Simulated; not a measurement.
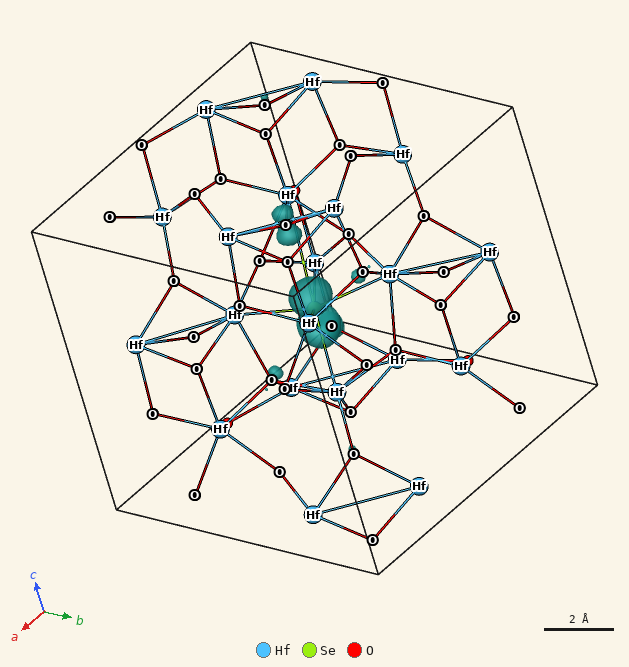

*Se on an oxygen site in HfO2 (48-site supercell, charge +1 at the neutral defect's positions). Spin density (up less down): teal surfaces at +0.08 and pink ones at −0.08 e/Å³, in the supercell (defect at the centre) seen at an oblique angle.*

Host space group P2_12_12; k mesh 2×2×2, Gaussian smearing of 0.05 eV; spin-polarised; the charge is compensated by a uniform background, with no correction for the cell's size. The Se atom has relaxed 0.3 Å away from where it was put; distances are from its end position. The host cell comes from a database of computed structures, not from a measurement. Periodic copies of the defect are only 8.7 Å apart, so its states may overlap. The defect started at one place with small seeded moments; other sites and spin states weren't tried.

All numbers below come from an electronic-structure code, DFT PBE, scalar-relativistic, plane waves, PAW.

Core electrons are frozen (PAW), so the fields are smoothed inside the atomic spheres.

Question: How large is the moment, and where does it sit?

Answer: The supercell carries 1.0 μB.
- The unpaired spin is localised: about 75 % of it stands above the even share that like atoms far from the site hold, and about 85 % lies on the 15 atoms within 3.0 Å of the site, out of 48. The largest shares are on the Se atom at the site (45 %) and two O atoms 2.7 Å from the site (20 % together).
- Shares are sums over atomic cells sized by the Bader volumes, so neighbours' cells catch the tails of the central atom's orbitals, and their own moments can be near zero or opposite.

Run times: 2.4 min (charged defect) and 11 s (perfect supercell), on 4 threads of Intel(R) Xeon(R) 6975P-C (Granite Rapids), with other jobs on the host.
